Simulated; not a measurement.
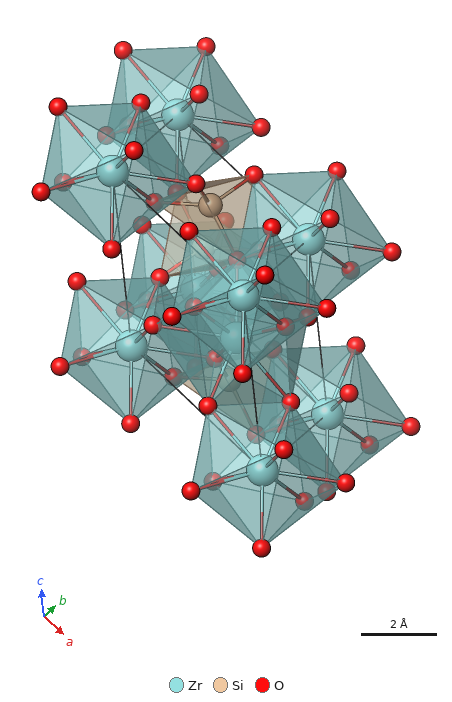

**Figure 1.** The starting structure (polyhedral view of the cell of the calculation, seen slightly off an axis; polyhedra are completed across the faces of the cell). An atom can appear more than once, as a periodic image.

**ZrSiO₄: geometry relaxation (part 1 of 2)**

ZrSiO₄ (I4₁/amd, 12 atoms in the cell), computed with DFT PBEsol, scalar-relativistic, plane waves, PAW, no spin polarisation.

The structure derives from a Materials Project entry.

What the program printed:
```
Engine: dft, aarch64-unknown-linux-gnu
Pseudopotentials: kind: paw
Pseudopotential: Zr, paw, valence charge 12, recommended cutoff 420 eV (normal), Zr.paw
Pseudopotential: Si, paw, valence charge 4, recommended cutoff 420 eV (normal), Si.paw
Pseudopotential: O, paw, valence charge 6, recommended cutoff 420 eV (normal), O.paw
Functional definition: PBEsol
  exchange = pbesol_x
  correlation = pbesol_c
Crystal: 12 atoms, lattice volume = 131.365 Å³
Basis set: ecut = 420 eV, 2547 PW (Γ), exchange–correlation on 80×80×80 points (8 copies of the dense FFT grid, shifted against one another)
Bands: 52, of which v1, the nominal top of the filled ones, is band 40 counted from 1 (39 counted from 0)
Symmetry: 16 space group operations
Space group: I41/amd (ITA 141), of the structure as read, at distance tolerance 5.1e-5 Å
k-points: 30 of 216
Non-local potential: Zr, projectors of the file, l = 0: 3, l = 1: 2, l = 2: 2, l = 3: 2
Non-local potential: Si, projectors of the file, l = 0: 2, l = 1: 2, l = 2: 2
Non-local potential: O, projectors of the file, l = 0: 2, l = 1: 2, l = 2: 1
PAW form: soft (Blöchl's): semilocal exchange-correlation on the pseudo side does not see the compensation charge
PAW frozen core: Zr, regenerated for the run's functional, and the local potential with it (the file was generated under x = pbe(κ = 0.804, μ = 0.2195149727645171), c = pbe(β = 0.06672455060314922))
PAW frozen core: Si, regenerated for the run's functional, and the local potential with it (the file was generated under x = pbe(κ = 0.804, μ = 0.2195149727645171), c = pbe(β = 0.06672455060314922))
PAW frozen core: O, regenerated for the run's functional, and the local potential with it (the file was generated under x = pbe(κ = 0.804, μ = 0.2195149727645171), c = pbe(β = 0.06672455060314922))
PAW one-centre angular grid: Zr, 590 points (default); XC on 64 Gauss nodes
PAW one-centre angular grid: Si, 110 points (default); XC on 64 Gauss nodes
PAW one-centre angular grid: O, 110 points (default); XC on 64 Gauss nodes
Initial density: superposition of atomic densities (neutral atoms: chi_scale 0, normalization atom), corrected by the library's trained network
Initial wavefunctions: pseudopotential atomic-orbital guess
Functional: x = pbesol(κ = 0.804, μ = 0.12345679012345678), c = pbesol(β = 0.046)
SCF iter   1: F=—  HF=-14005.280271 eV  |F-HF|=—  |Δ(HF+E_count)|=         —  Δρ=1.65e-2  dr2=2.91e-1  ethr=1.77e-3  ⟨swp⟩=6.7  Hψ=6571  notcnv=0  defer=8
preconditioner: auto → Resta (q_TF=auto, 2.512 Å⁻¹)  ε∞=4.1  [insulator: Δε(μ)=4.413 eV  Ē_g=16.104 eV  σ=0.020 eV  W_gap=1.00  n_scr=42 (ndim 8)  ℏωp=28.2 eV  f_vac=0.006  D(μ)=0.00/eV (n_scr^D=0)  ε∞_Penn≈4.1]
SCF iter   2: F=—  HF=-14005.204148 eV  |F-HF|=—  |Δ(HF+E_count)|=   7.61e-2  Δρ=3.05e-3  dr2=6.16e-3  ethr=3.63e-4  ⟨swp⟩=2.0  Hψ=2730  notcnv=0  defer=152
SCF iter   3: F=—  HF=-14005.203860 eV  |F-HF|=—  |Δ(HF+E_count)|=   2.88e-4  Δρ=1.42e-3  dr2=1.37e-3  ethr=7.70e-6  ⟨swp⟩=2.0  Hψ=2352  notcnv=0  defer=152
SCF iter   4: F=—  HF=-14005.204195 eV  |F-HF|=—  |Δ(HF+E_count)|=   3.36e-4  Δρ=1.84e-4  dr2=4.31e-5  ethr=1.71e-6  ⟨swp⟩=2.4  Hψ=2675  notcnv=0  defer=152
SCF iter   5: F=—  HF=-14005.204243 eV  |F-HF|=—  |Δ(HF+E_count)|=   4.79e-5  Δρ=3.72e-5  dr2=2.87e-6  ethr=5.38e-8  ⟨swp⟩=2.0  Hψ=2123  notcnv=0  defer=152
SCF iter   6: F=—  HF=-14005.204243 eV  |F-HF|=—  |Δ(HF+E_count)|=   1.03e-7  Δρ=1.26e-5  dr2=2.50e-7  ethr=3.59e-9  ⟨swp⟩=2.2  Hψ=2299  notcnv=0  defer=152
SCF iter   7: F=-14005.204243 eV  HF=-14005.204243 eV  |F-HF|=3.47e-9  |Δ(HF+E_count)|=   2.07e-7  Δρ=1.96e-6  dr2=5.12e-9  ethr=1.25e-10  ⟨swp⟩=14.1  Hψ=10489  notcnv=0
SCF 1 converged in 7 iterations: F = -14005.204243 eV  dr2 = 5.12e-9
  greatest PAW one-centre occupation: 0.996 electrons in one spin orbital (limit 2), on the Zr atom at site 1 (counted from 0), in its partial waves of l = 0
relax step   1: F+E_penalty+E_count = -14005.20424326 eV  Δ(F+E_penalty+E_count) = +0.000e0 eV  max|allowed force component| = 2.889e-1 eV/Å  Δτ_max = 0.0000 Å  P = -0.522 GPa  Ω = 131.365 Å³  (7 SCF iters, dr2 threshold 1.00e-7 eV, accepted)
Crystal: 12 atoms, lattice volume = 130.159 Å³
Basis set: ecut = 420 eV, 2529 PW (Γ), exchange–correlation on 80×80×80 points (8 copies of the dense FFT grid, shifted against one another)
Initial density: handed on by an earlier stage of this run
Initial wavefunctions: those handed on with the density
iter 1 solved again at ethr=9.50e-6 eV; its pass at ethr=3.10e-3 eV (dr2=7.60e-3 eV) is discarded
SCF iter   1: F=—  HF=-14005.224019 eV  |F-HF|=—  |Δ(HF+E_count)|=         —  Δρ=1.73e-3  dr2=7.30e-3  ethr=9.50e-6  ⟨swp⟩=2.6  Hψ=6450  notcnv=0
preconditioner: auto → Resta (q_TF=auto, 2.516 Å⁻¹)  ε∞=4.0  [insulator: Δε(μ)=4.697 eV  Ē_g=16.299 eV  σ=0.020 eV  W_gap=1.00  n_scr=42 (ndim 8)  ℏωp=28.4 eV  f_vac=0.001  D(μ)=0.00/eV (n_scr^D=0)  ε∞_Penn≈4.0]
SCF iter   2: F=—  HF=-14005.222070 eV  |F-HF|=—  |Δ(HF+E_count)|=   1.95e-3  Δρ=7.54e-4  dr2=1.23e-3  ethr=9.12e-6  ⟨swp⟩=2.1  Hψ=2549  notcnv=0
SCF iter   3: F=—  HF=-14005.221724 eV  |F-HF|=—  |Δ(HF+E_count)|=   3.46e-4  Δρ=1.76e-4  dr2=4.63e-5  ethr=1.54e-6  ⟨swp⟩=2.0  Hψ=2230  notcnv=0
SCF iter   4: F=—  HF=-14005.221745 eV  |F-HF|=—  |Δ(HF+E_count)|=   2.15e-5  Δρ=1.49e-4  dr2=2.16e-5  ethr=5.78e-8  ⟨swp⟩=2.0  Hψ=2493  notcnv=0
SCF iter   5: F=-14005.221742 eV  HF=-14005.221741 eV  |F-HF|=4.06e-7  |Δ(HF+E_count)|=   4.18e-6  Δρ=2.39e-5  dr2=5.61e-7  ethr=1.50e-9  ⟨swp⟩=9.9  Hψ=12573  notcnv=0
SCF 2 converged in 5 iterations: F = -14005.221742 eV  dr2 = 5.61e-7
relax step   2: F+E_penalty+E_count = -14005.22174159 eV  Δ(F+E_penalty+E_count) = -1.750e-2 eV  max|allowed force component| = 4.037e-2 eV/Å  Δτ_max = 0.0090 Å  P = +1.248 GPa  Ω = 130.159 Å³  energy of the carried Pulay correction = +5.478e-3 eV  (5 SCF iters, dr2 threshold 1.20e-6 eV, accepted)
Crystal: 12 atoms, lattice volume = 130.664 Å³
Basis set: ecut = 420 eV, 2537 PW (Γ), exchange–correlation on 80×80×80 points (8 copies of the dense FFT grid, shifted against one another)
iter 1 solved again at ethr=8.58e-7 eV; its pass at ethr=3.10e-3 eV (dr2=6.87e-4 eV) is discarded
SCF iter   1: F=—  HF=-14005.222422 eV  |F-HF|=—  |Δ(HF+E_count)|=         —  Δρ=6.79e-4  dr2=5.63e-4  ethr=8.58e-7  ⟨swp⟩=2.7  Hψ=6165  notcnv=0
preconditioner: auto → Resta (q_TF=auto, 2.514 Å⁻¹)  ε∞=4.0  [insulator: Δε(μ)=4.711 eV  Ē_g=16.277 eV  σ=0.020 eV  W_gap=1.00  n_scr=42 (ndim 8)  ℏωp=28.3 eV  f_vac=0.003  D(μ)=0.00/eV (n_scr^D=0)  ε∞_Penn≈4.0]
SCF iter   2: F=—  HF=-14005.222281 eV  |F-HF|=—  |Δ(HF+E_count)|=   1.41e-4  Δρ=2.39e-4  dr2=9.53e-5  ethr=7.04e-7  ⟨swp⟩=2.0  Hψ=2280  notcnv=0
SCF iter   3: F=—  HF=-14005.222256 eV  |F-HF|=—  |Δ(HF+E_count)|=   2.51e-5  Δρ=1.09e-4  dr2=2.00e-5  ethr=1.19e-7  ⟨swp⟩=2.0  Hψ=2614  notcnv=0
SCF iter   4: F=—  HF=-14005.222252 eV  |F-HF|=—  |Δ(HF+E_count)|=   4.02e-6  Δρ=3.17e-5  dr2=1.53e-6  ethr=2.50e-8  ⟨swp⟩=2.2  Hψ=2330  notcnv=0
SCF iter   5: F=-14005.222252 eV  HF=-14005.222252 eV  |F-HF|=4.92e-8  |Δ(HF+E_count)|=   3.94e-7  Δρ=6.57e-6  dr2=4.26e-8  ethr=1.50e-9  ⟨swp⟩=10.4  Hψ=10828  notcnv=0
SCF 3 converged in 5 iterations: F = -14005.222252 eV  dr2 = 4.26e-8
relax step   3: F+E_penalty+E_count = -14005.22225227 eV  Δ(F+E_penalty+E_count) = -5.107e-4 eV  max|allowed force component| = 4.683e-2 eV/Å  Δτ_max = 0.0010 Å  P = +0.317 GPa  Ω = 130.664 Å³  energy of the carried Pulay correction = +3.178e-3 eV  (5 SCF iters, dr2 threshold 1.20e-6 eV, accepted)
Crystal: 12 atoms, lattice volume = 130.807 Å³
iter 1 solved again at ethr=8.90e-7 eV; its pass at ethr=3.10e-3 eV (dr2=7.12e-4 eV) is discarded
SCF iter   1: F=—  HF=-14005.222137 eV  |F-HF|=—  |Δ(HF+E_count)|=         —  Δρ=7.37e-4  dr2=7.57e-4  ethr=8.90e-7  ⟨swp⟩=3.1  Hψ=5500  notcnv=0
preconditioner: auto → Resta (q_TF=auto, 2.514 Å⁻¹)  ε∞=4.0  [insulator: Δε(μ)=4.709 eV  Ē_g=16.268 eV  σ=0.020 eV  W_gap=1.00  n_scr=42 (ndim 8)  ℏωp=28.3 eV  f_vac=0.003  D(μ)=0.00/eV (n_scr^D=0)  ε∞_Penn≈4.0]
SCF iter   2: F=—  HF=-14005.221953 eV  |F-HF|=—  |Δ(HF+E_count)|=   1.84e-4  Δρ=3.54e-4  dr2=1.37e-4  ethr=8.90e-7  ⟨swp⟩=2.3  Hψ=2443  notcnv=0
SCF iter   3: F=—  HF=-14005.221940 eV  |F-HF|=—  |Δ(HF+E_count)|=   1.32e-5  Δρ=1.44e-4  dr2=2.04e-5  ethr=1.71e-7  ⟨swp⟩=2.0  Hψ=2230  notcnv=0
SCF iter   4: F=—  HF=-14005.221936 eV  |F-HF|=—  |Δ(HF+E_count)|=   4.09e-6  Δρ=3.06e-5  dr2=8.55e-7  ethr=2.55e-8  ⟨swp⟩=2.0  Hψ=2278  notcnv=0
SCF iter   5: F=-14005.221936 eV  HF=-14005.221936 eV  |F-HF|=1.29e-8  |Δ(HF+E_count)|=   1.07e-7  Δρ=4.56e-6  dr2=1.44e-8  ethr=9.22e-10  ⟨swp⟩=10.7  Hψ=10991  notcnv=0
SCF 4 converged in 5 iterations: F = -14005.221936 eV  dr2 = 1.44e-8
relax step   4: F+E_penalty+E_count = -14005.22193615 eV  Δ(F+E_penalty+E_count) = +3.161e-4 eV  max|allowed force component| = 3.969e-2 eV/Å  Δτ_max = 0.0053 Å  P = +0.025 GPa  Ω = 130.807 Å³  energy of the carried Pulay correction = +2.529e-3 eV  (5 SCF iters, dr2 threshold 7.38e-7 eV, accepted)
Crystal: 12 atoms, lattice volume = 130.835 Å³
Basis set: ecut = 420 eV, 2545 PW (Γ), exchange–correlation on 80×80×80 points (8 copies of the dense FFT grid, shifted against one another)
iter 1 solved again at ethr=2.35e-7 eV; its pass at ethr=3.10e-3 eV (dr2=1.88e-4 eV) is discarded
SCF iter   1: F=—  HF=-14005.222166 eV  |F-HF|=—  |Δ(HF+E_count)|=         —  Δρ=3.40e-4  dr2=2.08e-4  ethr=2.35e-7  ⟨swp⟩=2.1  Hψ=5262  notcnv=0
preconditioner: auto → Resta (q_TF=auto, 2.514 Å⁻¹)  ε∞=4.0  [insulator: Δε(μ)=4.715 eV  Ē_g=16.271 eV  σ=0.020 eV  W_gap=1.00  n_scr=42 (ndim 8)  ℏωp=28.3 eV  f_vac=0.003  D(μ)=0.00/eV (n_scr^D=0)  ε∞_Penn≈4.0]
SCF iter   2: F=—  HF=-14005.222116 eV  |F-HF|=—  |Δ(HF+E_count)|=   5.04e-5  Δρ=1.74e-4  dr2=4.12e-5  ethr=2.35e-7  ⟨swp⟩=2.0  Hψ=2279  notcnv=0
SCF iter   3: F=—  HF=-14005.222122 eV  |F-HF|=—  |Δ(HF+E_count)|=   5.69e-6  Δρ=6.58e-5  dr2=4.08e-6  ethr=5.16e-8  ⟨swp⟩=2.0  Hψ=2280  notcnv=0
SCF iter   4: F=—  HF=-14005.222121 eV  |F-HF|=—  |Δ(HF+E_count)|=   9.23e-7  Δρ=1.62e-5  dr2=3.04e-7  ethr=5.10e-9  ⟨swp⟩=2.0  Hψ=2411  notcnv=0
SCF iter   5: F=-14005.222121 eV  HF=-14005.222121 eV  |F-HF|=3.50e-9  |Δ(HF+E_count)|=   2.14e-8  Δρ=2.91e-6  dr2=1.02e-8  ethr=1.23e-10  ⟨swp⟩=10.1  Hψ=10490  notcnv=0
SCF 5 converged in 5 iterations: F = -14005.222121 eV  dr2 = 1.02e-8
relax step   5: F+E_penalty+E_count = -14005.22212078 eV  Δ(F+E_penalty+E_count) = -1.846e-4 eV  max|allowed force component| = 4.933e-3 eV/Å  Δτ_max = 0.0026 Å  P = -0.008 GPa  Ω = 130.835 Å³  energy of the carried Pulay correction = +2.401e-3 eV  (5 SCF iters, dr2 threshold 9.85e-8 eV, accepted)
Initial wavefunctions: pseudopotential atomic-orbital guess (no wavefunctions were taken with the density)
iter 1 solved again at ethr=5.23e-7 eV; its pass at ethr=3.10e-3 eV (dr2=4.18e-4 eV) is discarded
SCF iter   1: F=—  HF=-14005.219798 eV  |F-HF|=—  |Δ(HF+E_count)|=         —  Δρ=4.03e-5  dr2=3.16e-7  ethr=5.23e-7  ⟨swp⟩=3.3  Hψ=10656  notcnv=0
eigensolver tolerance schedule: the retry pair's looser diagonalisation over-reported the residual by 1323.46 of it (diagonalisation noise at 0.29 of the residual, at the tolerance the schedule requests for it); recorded, not acted on — ethr = c·dr2/N_el stays at c = 1.0e-1
preconditioner: auto → Resta (q_TF=auto, 2.514 Å⁻¹)  ε∞=4.0  [insulator: Δε(μ)=4.710 eV  Ē_g=16.268 eV  σ=0.020 eV  W_gap=1.00  n_scr=42 (ndim 8)  ℏωp=28.3 eV  f_vac=0.003  D(μ)=0.00/eV (n_scr^D=0)  ε∞_Penn≈4.0]
SCF iter   2: F=—  HF=-14005.219819 eV  |F-HF|=—  |Δ(HF+E_count)|=   2.10e-5  Δρ=1.93e-5  dr2=8.32e-8  ethr=3.95e-10  ⟨swp⟩=2.8  Hψ=2880  notcnv=0
SCF iter   3: F=—  HF=-14005.219819 eV  |F-HF|=—  |Δ(HF+E_count)|=   9.53e-8  Δρ=7.03e-6  dr2=9.07e-9  ethr=1.04e-10  ⟨swp⟩=2.7  Hψ=2486  notcnv=0
SCF iter   4: F=—  HF=-14005.219819 eV  |F-HF|=—  |Δ(HF+E_count)|=   1.45e-8  Δρ=4.67e-7  dr2=2.07e-10  ethr=1.13e-11  ⟨swp⟩=2.0  Hψ=2520  notcnv=0
SCF iter   5: F=-14005.219819 eV  HF=-14005.219819 eV  |F-HF|=1.82e-12  |Δ(HF+E_count)|=  9.09e-11  Δρ=1.19e-7  dr2=2.66e-11  ethr=1.00e-12  ⟨swp⟩=6.5  Hψ=7340  notcnv=0
SCF 6 converged in 5 iterations: F = -14005.219819 eV  dr2 = 2.66e-11
relax step   6: F+E_penalty+E_count = -14005.21981942 eV  Δ(F+E_penalty+E_count) = +2.301e-3 eV  max|allowed force component| = 5.108e-3 eV/Å  Δτ_max = 0.0000 Å  P = -0.041 GPa  Ω = 130.835 Å³  stress off target by 7.15e-2 GPa  SCF on the basis re-selected at this cell (its energy is not comparable with the rows above)  (5 SCF iters)
basis re-selected at this cell: Δ(F+E_penalty+E_count) = +2.301e-3 eV, ΔP = -0.033 GPa vs the last step (what re-selecting the basis moved, of the pressure what is left beyond the Pulay correction that the steps carried, after the strain that the cell walked since its last selection, with what the two solves' SCF thresholds leave and, on support functions, any second-order correction that the steps lacked; it is no measure of the basis error at this ecutwfc). This SCF's stress stands 7.15e-2 GPa from its target on what of the cell is left free (relax.cell.stress_tol is 5.00e-2 GPa) and its largest allowed force component is 5.11e-3 eV/Å (relax.f_tol is 5.00e-3 eV/Å): not within both, so this SCF does not close the relaxation
Crystal: 12 atoms, lattice volume = 130.816 Å³
iter 1 solved again at ethr=5.35e-9 eV; its pass at ethr=3.10e-3 eV (dr2=4.28e-6 eV) is discarded
SCF iter   1: F=—  HF=-14005.219894 eV  |F-HF|=—  |Δ(HF+E_count)|=         —  Δρ=5.14e-5  dr2=4.40e-6  ethr=5.35e-9  ⟨swp⟩=2.3  Hψ=5576  notcnv=0
preconditioner: auto → Resta (q_TF=auto, 2.514 Å⁻¹)  ε∞=4.0  [insulator: Δε(μ)=4.711 eV  Ē_g=16.270 eV  σ=0.020 eV  W_gap=1.00  n_scr=42 (ndim 8)  ℏωp=28.3 eV  f_vac=0.003  D(μ)=0.00/eV (n_scr^D=0)  ε∞_Penn≈4.0]
SCF iter   2: F=—  HF=-14005.219913 eV  |F-HF|=—  |Δ(HF+E_count)|=   1.96e-5  Δρ=2.65e-5  dr2=1.07e-6  ethr=5.35e-9  ⟨swp⟩=2.0  Hψ=2280  notcnv=0
SCF iter   3: F=—  HF=-14005.219913 eV  |F-HF|=—  |Δ(HF+E_count)|=   3.58e-7  Δρ=4.10e-6  dr2=2.37e-8  ethr=1.33e-9  ⟨swp⟩=2.0  Hψ=2258  notcnv=0
SCF iter   4: F=-14005.219913 eV  HF=-14005.219913 eV  |F-HF|=3.15e-9  |Δ(HF+E_count)|=   1.20e-9  Δρ=2.21e-6  dr2=4.78e-9  ethr=1.60e-11  ⟨swp⟩=7.1  Hψ=8450  notcnv=0
SCF 7 converged in 4 iterations: F = -14005.219913 eV  dr2 = 4.78e-9
relax step   7: F+E_penalty+E_count = -14005.21991281 eV  Δ(F+E_penalty+E_count) = -9.339e-5 eV  max|allowed force component| = 1.973e-3 eV/Å  Δτ_max = 0.0004 Å  P = -0.005 GPa  Ω = 130.816 Å³  energy of the carried Pulay correction = +8.148e-5 eV  (4 SCF iters, dr2 threshold 1.28e-8 eV, accepted)
iter 1 solved again at ethr=5.23e-7 eV; its pass at ethr=3.10e-3 eV (dr2=4.18e-4 eV) is discarded
SCF iter   1: F=—  HF=-14005.219812 eV  |F-HF|=—  |Δ(HF+E_count)|=         —  Δρ=3.83e-6  dr2=1.09e-8  ethr=5.23e-7  ⟨swp⟩=3.3  Hψ=10677  notcnv=0
eigensolver tolerance schedule: the retry pair's looser diagonalisation over-reported the residual by 38358.26 of it (diagonalisation noise at an unbounded share of the residual, at the tolerance the schedule requests for it); recorded, not acted on — ethr = c·dr2/N_el stays at c = 1.0e-1
SCF iter   2: F=—  HF=-14005.219834 eV  |F-HF|=—  |Δ(HF+E_count)|=   2.23e-5  Δρ=1.25e-6  dr2=1.93e-9  ethr=1.36e-11  ⟨swp⟩=3.9  Hψ=4043  notcnv=0
SCF iter   3: F=—  HF=-14005.219834 eV  |F-HF|=—  |Δ(HF+E_count)|=  4.55e-11  Δρ=7.84e-7  dr2=6.41e-10  ethr=2.41e-12  ⟨swp⟩=1.0  Hψ=1560  notcnv=0
SCF iter   4: F=—  HF=-14005.219834 eV  |F-HF|=—  |Δ(HF+E_count)|=  2.00e-10  Δρ=3.83e-7  dr2=1.73e-10  ethr=1.00e-12  ⟨swp⟩=2.0  Hψ=2520  notcnv=0
SCF iter   5: F=-14005.219834 eV  HF=-14005.219834 eV  |F-HF|=1.46e-11  |Δ(HF+E_count)|=  4.00e-11  Δρ=1.61e-7  dr2=3.23e-11  ethr=1.00e-12  ⟨swp⟩=6.4  Hψ=6940  notcnv=0
SCF 8 converged in 5 iterations: F = -14005.219834 eV  dr2 = 3.23e-11
relax step   8: F+E_penalty+E_count = -14005.21983412 eV  Δ(F+E_penalty+E_count) = +7.869e-5 eV  max|allowed force component| = 1.982e-3 eV/Å  Δτ_max = 0.0000 Å  P = -0.006 GPa  Ω = 130.816 Å³  stress off target by 1.83e-2 GPa  SCF on the basis re-selected at this cell (its energy is not comparable with the rows above)  (5 SCF iters)
```

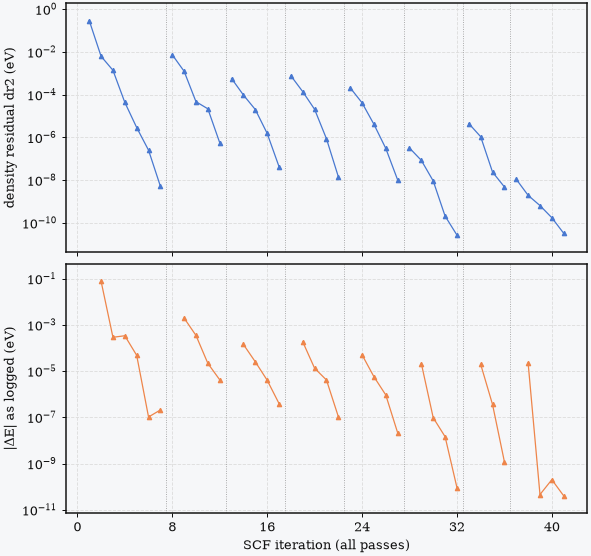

**Figure 2.** Convergence of the self-consistent field: density residual dr2 and size of the energy change against the SCF iteration. The dotted lines part the SCF passes of the relaxation: geometry steps, rejected trials and re-solves on a re-selected basis. The 8 passes take 4 to 7 iterations each, 41 in all.

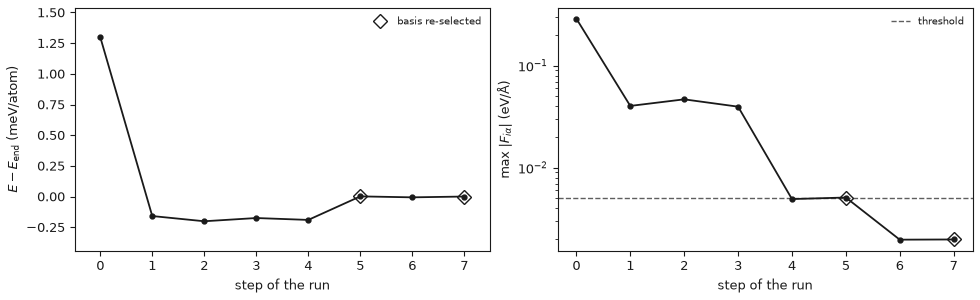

**Figure 3.** Progress of the relaxation, step by step (the first geometry is step 0 here and step 1 in the log). The energy falls by 1.3 meV per atom in 5 geometry steps. Largest force component: 0.29 eV/Å at the start, 0.002 eV/Å at the end. The pressure goes from −0.52 to −0.01 GPa. 1 further SCF at an unchanged geometry re-selected the plane-wave basis for the new cell. The largest moves relative to the cell, 0.011 Å, are those of 8 atoms (O5, O6, O7, O8 and others). Zr and Si stay in place. Cell: a = b 6.620 → 6.616 Å (−0.1 %), c 5.995 → 5.977 Å (−0.3 %). Volume −0.4 %. Among the contacts that change: Zr1–O12 2.276 → 2.263 Å, Si3–O12 1.625 → 1.631 Å, Zr1–O10 2.134 → 2.129 Å. The space group stays I4_1/amd (No. 141). The energy change given includes the shifts at the re-selections in mid-walk, which come without any move. A last SCF at the same geometry on a re-selected plane-wave basis shifts the energy by +0.0 meV per atom. (Atoms are counted from 1 in the order of the input.)

```
basis re-selected at this cell: Δ(F+E_penalty+E_count) = +7.869e-5 eV, ΔP = -0.001 GPa vs the last step (what re-selecting the basis moved, of the pressure what is left beyond the Pulay correction that the steps carried, after the strain that the cell walked since its last selection, with what the two solves' SCF thresholds leave and, on support functions, any second-order correction that the steps lacked; it is no measure of the basis error at this ecutwfc). This SCF's stress stands 1.83e-2 GPa from its target on what of the cell is left free (relax.cell.stress_tol is 5.00e-2 GPa) and its largest allowed force component is 1.98e-3 eV/Å (relax.f_tol is 5.00e-3 eV/Å): within both
SCF converged after 5 iterations
Free energy (F): -14005.219834 eV
Harris-Foulkes:  -14005.219834 eV  (|F-HF|=1.46e-11)
Internal energy: -14005.219834 eV  (E = F + TS)
E sigma→0 (E₀):  -14005.219834 eV
Fermi energy:    10.303429 eV
--- Per-component energies (eV) ---
  E_band       = -272.730242
  E_kinetic    = 2173.483265
  E_local      = -4302.607614  (includes V_loc(G=0)·N_el)
  E_nonlocal   = 589.339920
  E_hartree    = 1477.217519
  E_xc         = -1021.214180
  E_vxc        = -1232.943687  (∫ρ·V_xc dr)
  E_paw        = -8017.986724  (= ΣΔE_a)
  E_vpaw       = -454.456988  (= ΣTr[D̂ρ^β])
  E_aug_tail   = 0.019953  (compensation charges beyond the density's cutoff)
  E_ewald      = -4904.148839
  E_core_change = 0.676865  (= ΣΔE_core)
  E_smearing   = -0.000000  (= −TS)
  E_closure    = 0.000000  (closes the sum)
  Σ components = -14005.219834   (vs F -14005.219834, Δ=0.00e0)
```

Timing: the PBEsol cell relaxation behind this (12 atoms in its input) took 16 s of wall time on 8 threads of Arm Neoverse V1, with a peak memory of 0.75 GiB. Launch command: `dft run input.yaml --threads 8 --pin off --max-ram 16384MiB --backend cpu --events-out ev --progress --plain --runs-dir out`. The host was shared, so the time is rough. The program was a development build.
